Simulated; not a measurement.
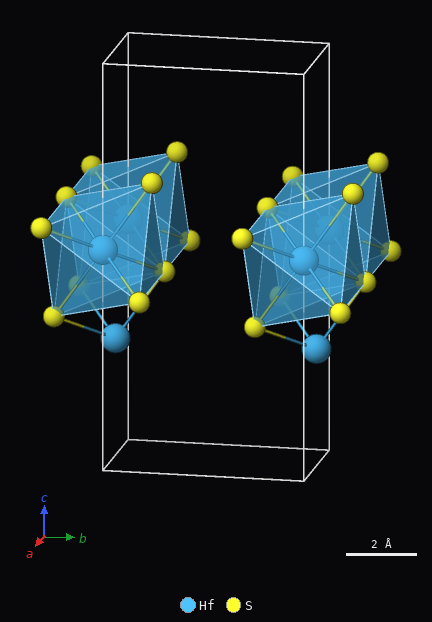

Figure 1. The structure as given in the input (polyhedral view of the cell of the calculation, with the vacuum cut short, seen slightly off an axis; polyhedra are completed across the faces of the cell).

**Run report: HfS2, single-point calculation**

System: HfS2 (slab, 6 atoms in the cell).
Method: DFT, PBEsol, plane waves, PAW, no spin polarisation.

The structure derives from a Materials Project entry. Figures and captions count atoms from 1; the log counts them from 0 in places.

Input file
```yaml
crystal:
  lattice:
    - [3.5922573129, 0.0, 0.0]
    - [0.0, 5.9463245039, 0.0]
    - [0.0, 0.0, 20.1849768165]
  atoms:
    - { symbol: Hf, position: [0.5, 0.0, 0.3715634686] }
    - { symbol: S, position: [0.0, 0.7562019389, 0.4229380812] }
    - { symbol: S, position: [0.5, 0.2437980611, 0.4743126937] }
    - { symbol: Hf, position: [0.0, 0.0, 0.5256873063] }
    - { symbol: S, position: [0.5, 0.7562019389, 0.5770619188] }
    - { symbol: S, position: [0.0, 0.2437980611, 0.6284365314] }
basis:
  ecutwfc: 420
kpoints:
  mp_grid: { grid: [7, 5, 1] }
hamiltonian:
  xc: pbesol
scf:
  occupations: { method: gaussian, width: 0.05 }
  initial_density: { chi_scale: 0.0 }
  algorithm: density_mixing
output:
  forces: true
  eigenvalues: true
  stress: true
efield:
  axis: 3
  dipole_correction: true
  ramp_width: 0.04
```

Run as:
```bash
dft run input.yaml --threads 1 --pin off --max-ram 2560MiB --backend cpu --events-out ev --progress --plain --runs-dir out
```

Log
```
Engine: dft, x86_64-unknown-linux-gnu
Pseudopotentials: kind: paw
Pseudopotential: Hf, paw, valence charge 26, recommended cutoff 420 eV (normal), Hf.paw
Pseudopotential: S, paw, valence charge 6, recommended cutoff 420 eV (normal), S.paw
Functional definition: PBEsol
  exchange = pbesol_x
  correlation = pbesol_c
Crystal: 6 atoms, lattice volume = 431.166 Å³
Basis set: ecut = 420 eV, 8381 PW (Γ), exchange–correlation on 50×80×270 points (8 copies of the dense FFT grid, shifted against one another)
Bands: 46, of which v1, the nominal top of the filled ones, is band 38 counted from 1 (37 counted from 0)
Symmetry: 2 space group operations
Space group: Pm (ITA 6), of the structure as read, at distance tolerance 7.6e-5 Å
k-points: 12 of 35 (time reversal used)
Non-local potential: Hf, projectors of the file, l = 0: 3, l = 1: 2, l = 2: 2, l = 3: 3
Non-local potential: S, projectors of the file, l = 0: 2, l = 1: 2, l = 2: 2
PAW form: soft (Blöchl's): semilocal exchange-correlation on the pseudo side does not see the compensation charge
PAW frozen core: Hf, regenerated for the run's functional, and the local potential with it (the file was generated under x = pbe(κ = 0.804, μ = 0.2195149727645171), c = pbe(β = 0.06672455060314922))
PAW frozen core: S, regenerated for the run's functional, and the local potential with it (the file was generated under x = pbe(κ = 0.804, μ = 0.2195149727645171), c = pbe(β = 0.06672455060314922))
PAW one-centre angular grid: Hf, 590 points (default); XC on 64 Gauss nodes
PAW one-centre angular grid: S, 110 points (default); XC on 64 Gauss nodes
Initial density: superposition of atomic densities (chi_scale 0, normalization cell)
Initial wavefunctions: pseudopotential atomic-orbital guess
Functional: x = pbesol(κ = 0.804, μ = 0.12345679012345678), c = pbesol(β = 0.046)
SCF iter   1: F=—  HF=-34743.280916 eV  |F-HF|=—  |Δ(HF+E_count)|=         —  Δρ=3.58e-2  dr2=5.03e1  ethr=3.10e-3  p=-0.002 e·Å  D=-7.04e-4 V/Å  ΔV_dip=0.01 eV  dr2_dipole=1.91e1  V_vac-E_F(+/−)=6.08/6.06 eV  ⟨swp⟩=7.6  Hψ=2251  notcnv=0  defer=1
efield: sawtooth ramp at fractional position 0.9800 (placed from the atoms, in the widest stretch of the axis that holds none; the zero of the levels goes with the place), width 0.0400; the density the first Hamiltonian is built on has a dipole p = -0.002 e·Å; the dipole correction subtracts the counter field D = -7.04e-4 V/Å, which shifts the + side's vacuum level by +0.01 eV against the − side's; the planar-averaged density in the ramp window peaks in size at 1.2e-7 e/Å³
preconditioner: auto → Resta (q_TF=auto, 2.043 Å⁻¹)  ε∞=2.6  [insulator: Δε(μ)=1.368 eV  Ē_g=10.852 eV  σ=0.050 eV  W_gap=1.00  n_scr=48 (ndim 8)  ℏωp=13.9 eV  f_vac=0.598  D(μ)=0.00/eV (n_scr^D=0)  ε∞_Penn≈2.6  vacuum switching on, ρ_ref=8.5e-3 e/Å³]
SCF iter   2: F=—  HF=-34828.419813 eV  |F-HF|=—  |Δ(HF+E_count)|=    8.51e1  Δρ=1.34e-1  dr2=1.56e3  ethr=3.10e-3  p=-2.103 e·Å  D=-8.83e-1 V/Å  ΔV_dip=17.82 eV  dr2_dipole=8.26e2  V_vac-E_F(+/−)=15.80/-2.02 eV  ⟨swp⟩=20.4  Hψ=4907  notcnv=0  defer=37  recentre
preconditioner: auto → LDOS  [insulator: Δε(μ)=0.115 eV  Ē_g=11.634 eV  σ=0.050 eV  W_gap=0.68  n_scr=48 (ndim 8)  ℏωp=13.9 eV  f_vac=0.608  D(μ)=4.09/eV (n_scr^D=18)  ε∞_Penn≈2.4  β→1.0]
SCF iter   3: F=—  HF=-34741.386899 eV  |F-HF|=—  |Δ(HF+E_count)|=    8.70e1  Δρ=2.91e-2  dr2=4.10e1  ethr=3.10e-3  p=-0.084 e·Å  D=-3.51e-2 V/Å  ΔV_dip=0.71 eV  dr2_dipole=1.59e1  V_vac-E_F(+/−)=6.17/5.46 eV  ⟨swp⟩=8.1  Hψ=2897  notcnv=0  defer=35
SCF iter   4: F=—  HF=-34738.402730 eV  |F-HF|=—  |Δ(HF+E_count)|=    2.98e0  Δρ=1.67e-2  dr2=2.85e0  ethr=3.10e-3  p=-0.236 e·Å  D=-9.89e-2 V/Å  ΔV_dip=2.00 eV  dr2_dipole=4.20e-2  V_vac-E_F(+/−)=7.01/5.01 eV  ⟨swp⟩=7.2  Hψ=1345  notcnv=0  defer=34
SCF iter   5: F=—  HF=-34738.226640 eV  |F-HF|=—  |Δ(HF+E_count)|=   1.76e-1  Δρ=1.95e-2  dr2=1.51e1  ethr=3.10e-3  p=-0.372 e·Å  D=-1.56e-1 V/Å  ΔV_dip=3.15 eV  dr2_dipole=5.94e0  V_vac-E_F(+/−)=7.05/3.90 eV  ⟨swp⟩=4.4  Hψ=924  notcnv=0  defer=28  recentre
SCF iter   6: F=—  HF=-34738.882024 eV  |F-HF|=—  |Δ(HF+E_count)|=   6.55e-1  Δρ=2.05e-2  dr2=2.51e1  ethr=3.10e-3  p=-0.318 e·Å  D=-1.33e-1 V/Å  ΔV_dip=2.69 eV  dr2_dipole=1.03e1  V_vac-E_F(+/−)=6.10/3.41 eV  ⟨swp⟩=4.8  Hψ=802  notcnv=0  defer=28
SCF iter   7: F=—  HF=-34737.953855 eV  |F-HF|=—  |Δ(HF+E_count)|=   9.28e-1  Δρ=6.39e-3  dr2=1.03e0  ethr=3.10e-3  p=-0.387 e·Å  D=-1.62e-1 V/Å  ΔV_dip=3.28 eV  dr2_dipole=2.26e-1  V_vac-E_F(+/−)=6.73/3.45 eV  ⟨swp⟩=4.0  Hψ=763  notcnv=0  defer=29
SCF iter   8: F=—  HF=-34737.898452 eV  |F-HF|=—  |Δ(HF+E_count)|=   5.54e-2  Δρ=3.47e-3  dr2=2.54e-1  ethr=1.36e-3  p=-0.381 e·Å  D=-1.60e-1 V/Å  ΔV_dip=3.22 eV  dr2_dipole=4.55e-2  V_vac-E_F(+/−)=6.76/3.54 eV  ⟨swp⟩=2.8  Hψ=624  notcnv=0  defer=31
SCF iter   9: F=—  HF=-34737.880968 eV  |F-HF|=—  |Δ(HF+E_count)|=   1.75e-2  Δρ=7.10e-4  dr2=1.14e-2  ethr=3.34e-4  p=-0.373 e·Å  D=-1.56e-1 V/Å  ΔV_dip=3.16 eV  dr2_dipole=5.65e-3  V_vac-E_F(+/−)=6.82/3.66 eV  ⟨swp⟩=2.6  Hψ=608  notcnv=0  defer=30
SCF iter  10: F=—  HF=-34737.881739 eV  |F-HF|=—  |Δ(HF+E_count)|=   7.71e-4  Δρ=5.12e-4  dr2=3.40e-3  ethr=1.50e-5  p=-0.364 e·Å  D=-1.53e-1 V/Å  ΔV_dip=3.08 eV  dr2_dipole=5.01e-4  V_vac-E_F(+/−)=6.83/3.75 eV  ⟨swp⟩=2.7  Hψ=829  notcnv=0  defer=28
SCF iter  11: F=—  HF=-34737.881694 eV  |F-HF|=—  |Δ(HF+E_count)|=   4.48e-5  Δρ=1.39e-4  dr2=3.61e-4  ethr=4.47e-6  p=-0.362 e·Å  D=-1.52e-1 V/Å  ΔV_dip=3.07 eV  dr2_dipole=1.79e-5  V_vac-E_F(+/−)=6.83/3.76 eV  ⟨swp⟩=2.0  Hψ=621  notcnv=0  defer=28
SCF iter  12: F=—  HF=-34737.881750 eV  |F-HF|=—  |Δ(HF+E_count)|=   5.54e-5  Δρ=7.12e-5  dr2=1.49e-4  ethr=4.75e-7  p=-0.361 e·Å  D=-1.51e-1 V/Å  ΔV_dip=3.06 eV  dr2_dipole=7.83e-5  V_vac-E_F(+/−)=6.83/3.78 eV  ⟨swp⟩=2.1  Hψ=658  notcnv=0  defer=28
SCF iter  13: F=—  HF=-34737.881760 eV  |F-HF|=—  |Δ(HF+E_count)|=   1.00e-5  Δρ=4.23e-5  dr2=1.70e-5  ethr=1.96e-7  p=-0.360 e·Å  D=-1.51e-1 V/Å  ΔV_dip=3.05 eV  dr2_dipole=4.92e-6  V_vac-E_F(+/−)=6.83/3.78 eV  ⟨swp⟩=1.4  Hψ=529  notcnv=0  defer=28
SCF iter  14: F=—  HF=-34737.881721 eV  |F-HF|=—  |Δ(HF+E_count)|=   3.86e-5  Δρ=2.12e-5  dr2=8.95e-6  ethr=2.24e-8  p=-0.359 e·Å  D=-1.51e-1 V/Å  ΔV_dip=3.04 eV  dr2_dipole=2.24e-6  V_vac-E_F(+/−)=6.83/3.79 eV  ⟨swp⟩=2.4  Hψ=896  notcnv=0  defer=28
SCF iter  15: F=—  HF=-34737.881722 eV  |F-HF|=—  |Δ(HF+E_count)|=   6.53e-7  Δρ=1.25e-5  dr2=4.52e-6  ethr=1.18e-8  p=-0.359 e·Å  D=-1.51e-1 V/Å  ΔV_dip=3.04 eV  dr2_dipole=1.28e-6  V_vac-E_F(+/−)=6.83/3.79 eV  ⟨swp⟩=1.5  Hψ=557  notcnv=0  defer=28
SCF iter  16: F=—  HF=-34737.881722 eV  |F-HF|=—  |Δ(HF+E_count)|=   1.86e-7  Δρ=4.43e-6  dr2=3.54e-7  ethr=5.95e-9  p=-0.359 e·Å  D=-1.51e-1 V/Å  ΔV_dip=3.04 eV  dr2_dipole=6.49e-8  V_vac-E_F(+/−)=6.83/3.79 eV  ⟨swp⟩=1.2  Hψ=554  notcnv=0  defer=28
SCF iter  17: F=-34737.881722 eV  HF=-34737.881722 eV  |F-HF|=1.78e-9  |Δ(HF+E_count)|=   2.73e-8  Δρ=1.21e-6  dr2=1.57e-8  ethr=1.32e-10  p=-0.359 e·Å  D=-1.51e-1 V/Å  ΔV_dip=3.04 eV  dr2_dipole=7.44e-10  V_vac-E_F(+/−)=6.83/3.79 eV  ⟨swp⟩=16.7  Hψ=3309  notcnv=0
SCF 1 converged in 17 iterations: F = -34737.881722 eV  dr2 = 1.57e-8
  greatest PAW one-centre occupation: 0.998 electrons in one spin orbital (limit 2), on the Hf atom at site 0 (counted from 0), in its partial waves of l = 3
```

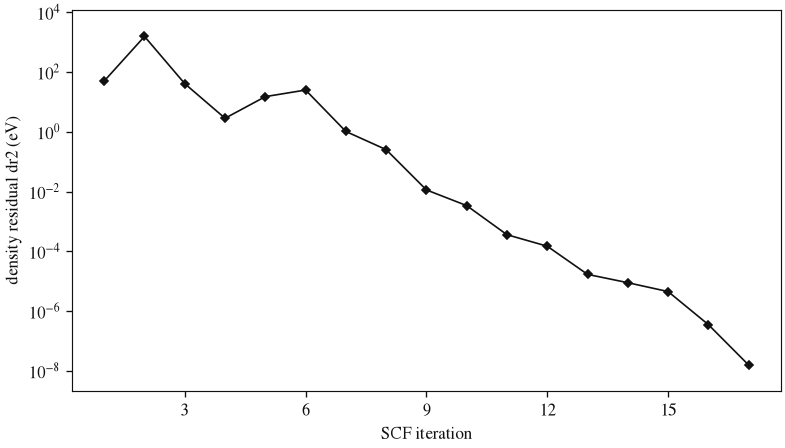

Figure 2. Convergence of the self-consistent field: density residual dr2 against the SCF iteration. The residual falls unevenly and jumps up by a factor of two or more 2 times on the way down.

```
SCF converged after 17 iterations
Free energy (F): -34737.881722 eV
Harris-Foulkes:  -34737.881722 eV  (|F-HF|=1.78e-9)
Internal energy: -34737.868527 eV  (E = F + TS)
E sigma→0 (E₀):  -34737.875125 eV
Entropy (-TS):   -0.013195 eV (-2.199 meV/atom)
Fermi energy:    -0.655776 eV
Dipole field:    D = -0.150676 V/Å  (p = -0.359027 e·Å, saw-weighted, corrected)
Work function:   Φ+ = 6.8341 eV   Φ− = 3.7927 eV
Levels:          The Fermi level and band energies are counted from a zero that moves with the ramp; work functions are not
--- Per-component energies (eV) ---
  E_band       = -1187.950639
  E_kinetic    = 1257.762015
  E_local      = -56081.955319  (includes V_loc(G=0)·N_el)
  E_nonlocal   = -2362.233487
  E_hartree    = 27024.719059
  E_xc         = -970.632094
  E_vxc        = -869.043243  (∫ρ·V_xc dr)
  E_paw        = -15948.701671  (= ΣΔE_a)
  E_vpaw       = 2824.266398  (= ΣTr[D̂ρ^β])
  E_aug_tail   = 0.000004  (compensation charges beyond the density's cutoff)
  E_efield     = 0.027048  (sawtooth field / dipole correction)
  E_vefield    = -6.195916  (∫n·V_field dr)
  E_ewald      = 12340.395936
  E_core_change = 2.749980  (= ΣΔE_core)
  E_smearing   = -0.013195  (= −TS)
  E_closure    = -0.000000  (closes the sum)
  Σ components = -34737.881722   (vs F -34737.881722, Δ=0.00e0)
--- Forces (eV/Å), atoms counted from 1 ---
  atom   1  Hf     0.00000000     0.13983524     2.71389389
  atom   2  S      0.00000000     0.29246905    -1.60607249
  atom   3  S      0.00000000    -0.08023799    -2.16687118
  atom   4  Hf     0.00000000    -0.55983795     3.16924941
  atom   5  S      0.00000000     0.81878463    -0.77992988
  atom   6  S      0.00000000    -0.61103870    -1.33018343
  max |Σ_I F_I| component: 8.63e-5 eV/Å
--- Stress (GPa, compression-positive) ---
       -2.494125       0.000000       0.000000
        0.000000      -1.302918      -0.511556
        0.000000      -0.511556      -2.390155
  P = ⅓ Tr σ = -2.0624 GPa (-20.624 kbar)
--- Band table (eV; the first three rows and the last of 12) ---
  k-point 0: bands = ["-64.2420", "-62.4509", "-32.9187", "-32.9044", "-32.6947", "-31.1710", "-31.1200", "-31.0996", "-14.4058", "-14.2628", "-14.2360", "-14.2175", "-14.2135", "-14.2108", "-14.1708", "-14.0517", "-13.4028", "-12.5225", "-12.4228", "-12.4131", "-12.4038", "-12.4033", "-12.3954", "-12.3947", "-11.9374", "-11.3687", "-5.7372", "-5.5038", "-4.5306", "-3.9169", "-3.8808", "-3.4224", "-2.7522", "-2.2081", "-1.8567", "-1.4356", "-0.8728", "-0.4734", "-0.3010", "-0.2961", "0.5912", "0.8150", "1.0545", "1.0554", "2.2943", "2.8128"]
  k-point 1: bands = ["-64.2420", "-62.4509", "-32.9187", "-32.9045", "-32.6947", "-31.1710", "-31.1201", "-31.0996", "-14.3839", "-14.2636", "-14.2355", "-14.2178", "-14.2135", "-14.2108", "-14.1708", "-14.0263", "-13.4471", "-12.5158", "-12.4231", "-12.4131", "-12.4038", "-12.4036", "-12.3962", "-12.3954", "-11.9227", "-11.4246", "-5.7239", "-5.3277", "-4.6636", "-3.8983", "-3.8294", "-3.4609", "-2.7756", "-2.1175", "-1.8500", "-1.4009", "-0.8841", "-0.6191", "-0.3210", "-0.3194", "0.4259", "0.8091", "1.0502", "1.1456", "2.2983", "2.8792"]
  k-point 2: bands = ["-64.2420", "-62.4509", "-32.9187", "-32.9045", "-32.6947", "-31.1710", "-31.1201", "-31.0996", "-14.3502", "-14.2653", "-14.2345", "-14.2184", "-14.2135", "-14.2108", "-14.1708", "-13.9643", "-13.5385", "-12.5041", "-12.4235", "-12.4131", "-12.4041", "-12.4038", "-12.3983", "-12.3953", "-11.8918", "-11.5207", "-5.6906", "-5.1086", "-4.6380", "-3.9966", "-3.8609", "-3.5293", "-2.6552", "-2.1126", "-1.8232", "-1.3448", "-0.9113", "-0.7642", "-0.3962", "-0.3502", "0.2194", "0.8013", "1.0418", "1.2105", "2.3109", "3.0680"]
  k-point 11: bands = ["-64.2388", "-62.4472", "-32.9071", "-32.8883", "-32.8162", "-31.2473", "-31.1481", "-31.1047", "-14.2646", "-14.2589", "-14.2451", "-14.2153", "-14.2107", "-14.1922", "-14.1696", "-13.5765", "-13.2426", "-12.4341", "-12.4220", "-12.4144", "-12.4034", "-12.4001", "-12.3974", "-12.3820", "-11.6183", "-11.2115", "-5.8745", "-5.6748", "-4.5803", "-4.3243", "-3.8510", "-3.6309", "-3.1188", "-2.7645", "-2.1087", "-1.8669", "-1.1430", "-0.8695", "-0.5410", "-0.0005", "0.2839", "0.9308", "1.2260", "2.2375", "2.5767", "2.9852"]
```

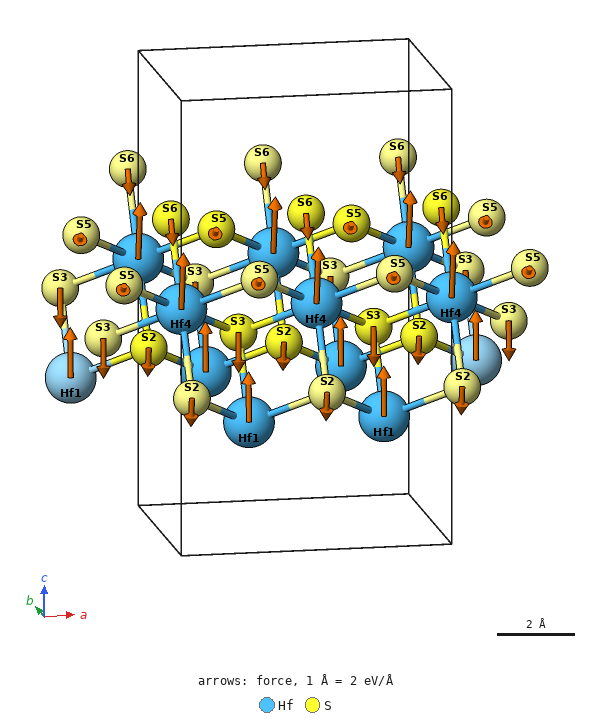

Figure 3. Forces on the atoms as orange arrows (ball-and-stick view of the 2 × 1 repeat of the cell, with the vacuum cut short, seen slightly off an axis; neighbours outside the cell are drawn fainter; atoms are numbered from 1 in the order of the input). The largest act on Hf4 (3.22 eV/Å); Hf1 (2.72 eV/Å); S3 (2.17 eV/Å); S2 (1.63 eV/Å), among others. The geometry is not a stationary point of this energy.

Results in brief

- outcome: converged
- electrons treated: 76
- free energy: −34737.8817 eV
- Fermi energy: −0.656 eV
- gap on the k-point mesh: none (metallic)
- largest force (length of the vector): 3.218 eV/Å
- hardware: 1 thread of AMD EPYC (Zen 5), 32 GiB of memory available, shared host
- wall time: 16 s
- peak memory: 0.62 GiB

Notes

Settings chosen away from the usual ones: scf.initial_density.chi_scale set to 0.0; scf.algorithm set to density_mixing. Spin–orbit coupling is left out, which matters for Hf.
